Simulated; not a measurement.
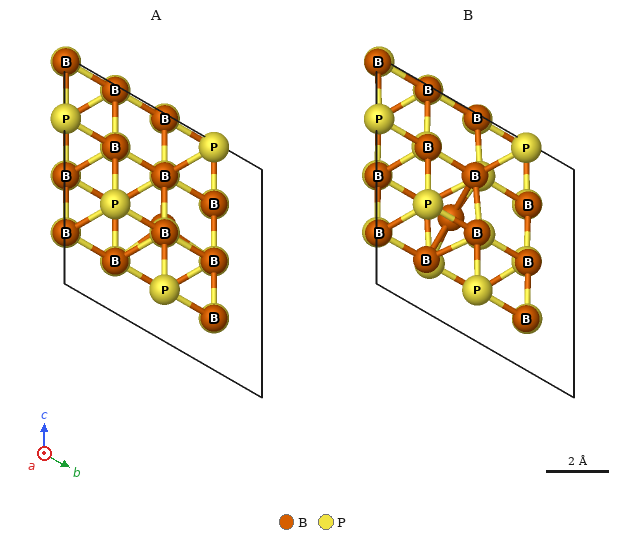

Two geometries of a defect cell of composition B17P16 (cell charge +1), drawn at one scale. One is the start of a relaxation, the other its converged end. Style: ball-and-stick. Shown: the cell of the calculation (origin shifted), along the a axis.

The calculation used an electronic-structure code, DFT PBE, scalar-relativistic, plane waves, PAW. (plane-wave cutoff 420 eV; k-point mesh 2 × 2 × 2; occupations gaussian; smearing width 0.02 eV; mesh shifted by (0.5, 0.5, 0.5); no spin polarisation; atoms relaxed in a fixed cell; force threshold 0.02 eV/Å; at most 60 steps)

### Which one is relaxed?

Structure B is the relaxed one. Case: B interstitial, charge +1, atoms relaxed. The energy falls by 1.202 eV per cell of the calculation in 9 accepted moves (11 points after the start). The largest force component goes from 2.2 to 0.012 eV/Å. The line search rejected the trial step at point 8 of the run, counted from 0. 1 step only repeated the SCF at the same geometry. A B atom moves most: 0.88 Å roughly along −b. Largest moves by element: B 0.88 Å, P 0.13 Å. The cell doesn't change. Near-neighbour distances that change, for instance: B–P 2.137 → 3.019 Å, B–B 2.298 → 3.060 Å, B–B 2.334 → 3.060 Å, B–B 2.273 → 1.853 Å. Near contacts open: B–P (2.14 → 3.02 Å). Among the angles between lasting bonds that change: B–B–P 132.1° → 175.8°, B–P–B 174.7° → 142.9°, B–P–B 174.3° → 142.9°. The run took 97 s on 4 threads of Arm Neoverse V1, with other jobs on the host, peak memory 0.96 GiB.

Limits of the set-up: the periodic images lie only 7.9 Å apart, so the values are limited by the cell's size; the cell is charged, on a uniform background, and energies carry no finite-size correction.
